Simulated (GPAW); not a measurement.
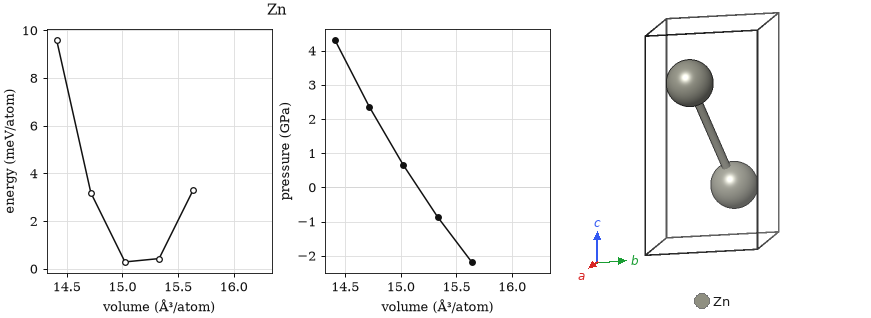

Plotted: energy and pressure against volume for Zn, space group P6_3/mmc (No. 194). The conventional cell is drawn beside the plot.

Cell as given: a = 2.670 Å, b = 2.670 Å, c = 4.966 Å, α = 90.00°, β = 90.00°, γ = 120.00°; 2 atoms.

Computed with GPAW 26.7.0: PAW DFT in plane waves, on a grid or in atomic orbitals, no spin polarisation; energies at scaled volumes of the given cell, shape and fractions fixed, counted from the fit's minimum, third-order Birch-Murnaghan fit. Level: PBE.

- k mesh: 8×8×4
- occupations: Fermi–Dirac
- smearing width: 0.05 eV
- potentials: PAW data sets made by gpaw setup for the functional
- wave cutoff: 600 eV
- program settings: basis pw

The points at volume 15.94 Å³/atom and 16.25 Å³/atom are left out of the plot. What values does the calculation give there?

```csv
volume (Å³/atom),energy (meV/atom),pressure (GPa)
15.94,8.55,-3.32
16.25,15.82,-4.31
```

Limits of the calculation: coarse k mesh; shape and atomic fractions are frozen while scaling, which makes layered, chain and framework solids too stiff.

A run of the PBE equation of state behind this (2 atoms in its input) took 93 s (wall time) on one thread of Arm Neoverse V1. The host was shared with other jobs.
